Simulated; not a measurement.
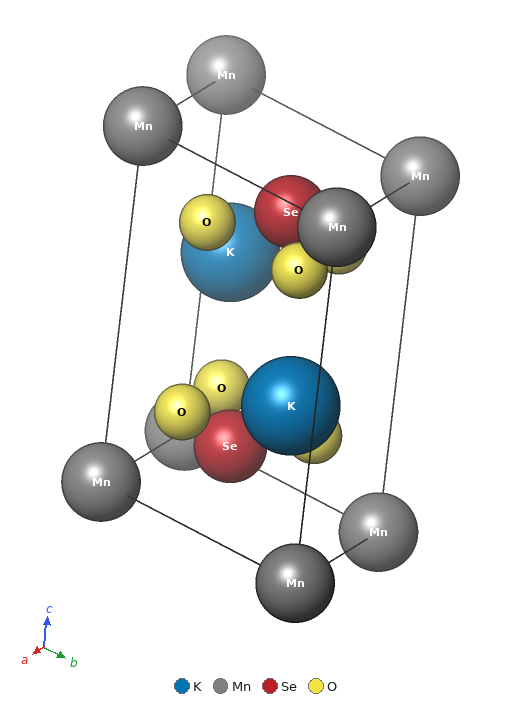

A spheres-only rendering, viewed slightly off an axis. Atoms at the boundary of the simulation cell (the box) are drawn once for each face, edge or corner they touch.

```xyz
11
Lattice="2.8242 4.8917 0.0000 -2.8242 4.8917 0.0000 0.0000 -3.2611 6.2594" Properties=species:S:1:pos:R:3 pbc="T T T"
K     0.0000    0.0000    3.6625
K     0.0000    6.5223    2.5969
Mn    0.0000    0.0000    0.0000
Se    0.0000    3.2611    5.5339
Se    0.0000    3.2611    0.7255
O     1.3395    2.4878    4.8271
O     0.0000    4.8079    4.8271
O    -1.3395    2.4878    4.8271
O    -1.3395    4.0345    1.4323
O     1.3395    4.0345    1.4323
O     0.0000    1.7144    1.4323
```

Level of theory and settings: unnamed code, DFT, PAW plane waves, PBE, a basis cut at 420 eV, the zone sampled with 7×7×7 points, Fermi-Dirac smearing of 0.1 eV, no spin polarisation (a spin-restricted run, not always the ground state).

Predict the Bader charges.

K +0.86 e; Mn +1.28 e; Se +1.91 e; O -1.14 e.

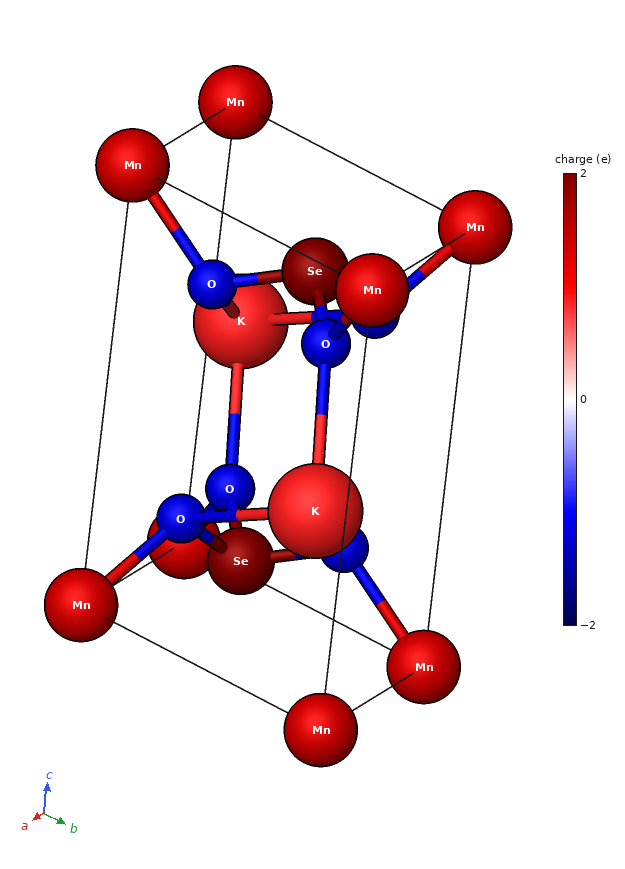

The atoms coloured by those charges.

The geometry is that of a structure as deposited in the Crystallography Open Database, scaled to 101.8 % of the listed volume, without relaxation. It went into a calculation with the program.

At this level of theory the cell isn't at rest (force components up to 1.6 eV/Å), so its distances can differ from those at equilibrium, the more so the softer the solid.

Timing: the run behind this (11 atoms in its input) needed 2.1 min of wall time on one thread (processor not recorded). The program was a development build.
